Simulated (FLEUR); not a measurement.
**NbB2: 5 runs along one coordinate**

System: NbB2 (3 atoms in the cell).
Method: Kohn-Sham DFT of a periodic cell, PW91, all-electron, no spin polarisation (FLEUR MaX-R8.1 (later development tree)).

The 5 runs differ only in the geometry, by an even scaling of the cell at fixed fractional positions. The structure derives from an entry of the Crystallography Open Database.

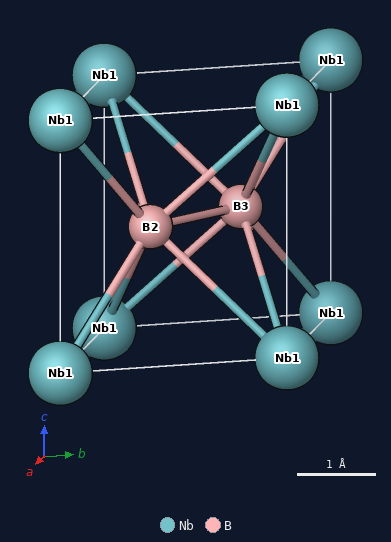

Figure 1. The structure of run 3 (ball-and-stick view of the cell of the calculation, seen slightly off an axis; atoms are numbered from 1 in the order of the input).

**Input of run 3**
```
<?xml version="1.0" encoding="UTF-8" standalone="no"?>
<fleurInput fleurInputVersion="0.39">
   <comment>
      NbB2                                                                                                
   </comment>
   <calculationSetup>
      <cutoffs Kmax="4.5" Gmax="22.5" GmaxXC="22.5" numbands="0"/>
      <scfLoop itmax="60" minDistance="0.00001" maxIterBroyd="15" imix="Anderson" alpha="0.05" precondParam="0.0" spinf="2.0" sdNocoIR="T"/>
      <coreElectrons ctail="T" frcor="F" kcrel="0" coretail_lmax="0"/>
      <xcFunctional name="pw91" relativisticCorrections="F"/>
      <magnetism jspins="1"/>
      <soc l_soc="F" theta="0.0" phi="0.0" spav="F"/>
      <expertModes spex="0" secvar="F"/>
      <geometryOptimization l_f="F" forcealpha="1.0" forcemix="BFGS" epsdisp="0.00001" epsforce="0.00001"/>
      <ldaU l_linMix="F" mixParam="0.05" spinf="1.0"/>
   </calculationSetup>
   <cell>
      <bzIntegration valenceElectrons="19.0" mode="hist" fermiSmearingEnergy="0.00183747">
         <kPointListSelection listName="default-1"/>
         <!-- k-points included here -->
         <xi:include xmlns:xi="http://www.w3.org/2001/XInclude" href="kpts.xml"> </xi:include>
      </bzIntegration>
      <!-- symmetry operations included here -->
      <xi:include xmlns:xi="http://www.w3.org/2001/XInclude" href="sym.xml"> </xi:include>
      <bulkLattice scale="1.0000000000">
         <bravaisMatrix>
            <row-1>    5.8316948205155992     0.0000000000000000     0.0000000000000000</row-1>
            <row-2>   -2.9158474102577996     5.0503958617247457     0.0000000000000000</row-2>
            <row-3>    0.0000000000000000     0.0000000000000000     6.2474345679275993</row-3>
         </bravaisMatrix>
      </bulkLattice>
   </cell>
   <atomSpecies>
      <species name="Niobium (Nb)" element="Nb" atomicNumber="41">
         <mtSphere radius="2.61" gridPoints="879" logIncrement="0.015"/>
         <atomicCutoffs lmax="10" lnonsphr="8"/>
         <electronConfig flipSpins="F">
            <coreConfig>(1s1/2) (2s1/2) (2p1/2) (2p3/2) (3s1/2) (3p1/2) (3p3/2) (3d3/2) (3d5/2)</coreConfig>
            <valenceConfig>(4s1/2) (4p1/2) (4p3/2) (5s1/2) (4d3/2) (4d5/2)</valenceConfig>
            <stateOccupation state="(5s1/2)" spinUp="0.500000" spinDown="0.500000"/>
            <stateOccupation state="(4d3/2)" spinUp="0.800000" spinDown="0.800000"/>
            <stateOccupation state="(4d5/2)" spinUp="1.200000" spinDown="1.200000"/>
         </electronConfig>
         <energyParameters s="5" p="5" d="4" f="4"/>
         <lo type="SCLO" l="0" n="4" eDeriv="0"/>
         <lo type="SCLO" l="1" n="4" eDeriv="0"/>
         <lo type="SCLO" l="1" n="4" eDeriv="1"/>
         <lo type="SCLO" l="2" n="4" eDeriv="2"/>
         <lo type="SCLO" l="3" n="4" eDeriv="2"/>
      </species>
      <species name="Boron (B)" element="B" atomicNumber="5">
         <mtSphere radius="1.51" gridPoints="517" logIncrement="0.02"/>
         <atomicCutoffs lmax="6" lnonsphr="4"/>
         <electronConfig flipSpins="F">
            <coreConfig>(1s1/2)</coreConfig>
            <valenceConfig>(2s1/2) (2p1/2) (2p3/2)</valenceConfig>
            <stateOccupation state="(2p1/2)" spinUp="0.166667" spinDown="0.166667"/>
            <stateOccupation state="(2p3/2)" spinUp="0.333333" spinDown="0.333333"/>
         </electronConfig>
         <energyParameters s="2" p="2" d="3" f="4"/>
         <lo type="SCLO" l="0" n="2" eDeriv="2"/>
         <lo type="SCLO" l="1" n="2" eDeriv="2"/>
         <lo type="SCLO" l="2" n="3" eDeriv="2"/>
      </species>
   </atomSpecies>
   <atomGroups>
      <atomGroup species="Niobium (Nb)">
         <relPos label="                   1">.0000000000 .0000000000 .0000000000</relPos>
         <force calculate="T" relaxXYZ="TTT"/>
      </atomGroup>
      <atomGroup species="Boron (B)">
         <relPos label="                   2">-1.000/3.000 1.000/3.000 1.000/2.000</relPos>
         <relPos label="                   3">1.000/3.000 -1.000/3.000 1.000/2.000</relPos>
         <force calculate="T" relaxXYZ="TTT"/>
      </atomGroup>
   </atomGroups>
   <output dos="F" band="F" slice="F">
      <checks vchk="F" cdinf="F"/>
      <bandDOS minEnergy="-.5*Htr" maxEnergy="0.5*Htr" sigma="0.015" storeEVData="T"/>
      <vacuumDOS vacdos="F" integ="F" star="F" nstars="0" locx1="0.0" locy1="0.0" locx2="0.0" locy2="0.0" nstm="0" tworkf="0.0"/>
      <unfoldingBand unfoldBand="F" supercellX="1" supercellY="1" supercellZ="1"/>
      <plotting iplot="0" polar="F">
         <plot TwoD="T" vec1="  1.0  0.0  0.0" vec2="  0.0  1.0  0.0" vec3="  0.0  0.0  1.0" zero="  0.0  0.0  0.0" file="plot"/>
      </plotting>
      <chargeDensitySlicing numkpt="0" minEigenval="0.0" maxEigenval="0.0" nnne="0" pallst="F"/>
      <specialOutput eonly="F"/>
      <moessbauerParams electricFieldGradient="T" isomerShift="T" coreHyperfine="T" valenceHyperfine="T"/>
      <magneticCircularDichroism mcd="F" energyLo="-10.0" energyUp="0.0"/>
   </output>
  <!-- We include the file relax.xml here to enable relaxations (see documentation) -->
  <xi:include xmlns:xi="http://www.w3.org/2001/XInclude" href="relax.xml"> <xi:fallback/> </xi:include>
</fleurInput>
```

Command:
```bash
inpgen -f crystal.txt -profile moderate; fleur_MPI
```

Run 2 has the same physical settings and fractional positions; its lattice vectors (Å) are:
```
   3.044292    0.000000    0.000000
  -1.522146    2.636434    0.000000
   0.000000    0.000000    3.261319
```

**Results, with one run withheld**

```csv
run,volume per atom (Å³),"free energy per atom, from the lowest run given (meV)"
1,8.543,60.42
2,8.725,?
3,9.089,1.15
4,9.452,0.00
5,9.634,8.59
```

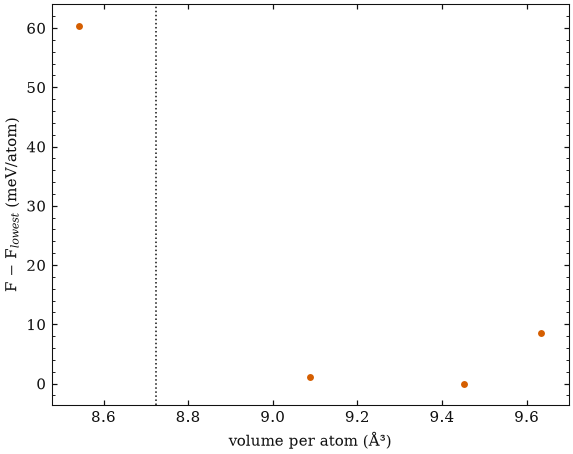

Figure 2. Free energy per atom of the runs given; the dotted line marks run 2.

What should run 2 give?

A quadratic polynomial in V^(−2/3) (the Birch–Murnaghan form), fitted to the 4 runs given, misses them by at most 0.09 meV per atom. With x = V^(−2/3) − 0.22836 Å⁻², it reads F = −1.28 + 1510 x + 3.7816e+05 x² (meV per atom). At run 2 it gives 31.98 meV per atom, and the run itself gives 31.90. The fit has its minimum at 9.285 Å³ per atom, where V d²F/dV² gives 297 GPa. Cell shape and fractional positions are held, so this is the stiffness under even scaling; the relaxed bulk modulus wasn't computed.

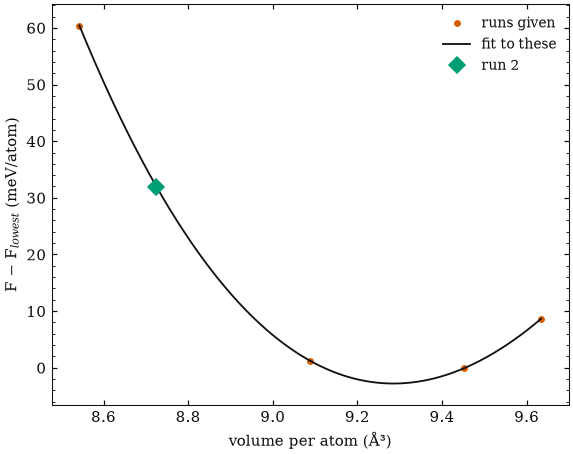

Figure 3. The fit and the withheld run.

**Output (run 2)**
```
Welcome to FLEUR        (www.flapw.de)
      MaX-Release 8.1          (www.max-centre.eu)

 ========== k-point set info ==========
 Selected k-point list: default-1
 k-point list type: mesh
 10 x 10 x 8
 Number of k points: 70

 ------------Calculation Setup---------------------------
 Number of MPI-tasks      :            1
 Number of PE/node        :            1
 Number of OMP-threads    :            1
 Most efficient MPI parallelization for:
           1           2           5           7          10          14          35          70
 Additional eigenvalue parallelization possible
 Number of basis functions:          387
 Approximate size of matrices (H+S) per k-point:         0.002 GB
 --------------------------------------------------------

 Iteration:     1   Distance:      25.35261005 me/bohr^3

 Iteration:     2   Distance:      21.83523791 me/bohr^3

 Iteration:     3   Distance:       7.90305203 me/bohr^3

 Iteration:     4   Distance:       6.88694318 me/bohr^3

 Iteration:     5   Distance:       1.67466160 me/bohr^3

 Iteration:     6   Distance:       1.69815934 me/bohr^3

 Iteration:     7   Distance:       0.19194091 me/bohr^3

 Iteration:     8   Distance:       0.16311087 me/bohr^3

 Iteration:     9   Distance:       0.02372553 me/bohr^3

 Iteration:    10   Distance:       0.00556977 me/bohr^3

 Iteration:    11   Distance:       0.00340206 me/bohr^3

 Iteration:    12   Distance:       0.00062254 me/bohr^3

 Iteration:    13   Distance:       0.00010170 me/bohr^3

 Iteration:    14   Distance:       0.00003619 me/bohr^3

 Iteration:    15   Distance:       0.00000190 me/bohr^3

 ********************************************************************
 Run finished successfully
 Stop message:
   all done
 ********************************************************************
```

Time and hardware: 5 timed runs behind this (PW91 equation of state; inputs of 3 atoms) needed 35 to 41 s of wall time each (median 37 s), on one thread of Arm Neoverse V2. The hosts were shared with other jobs, which can slow a run.
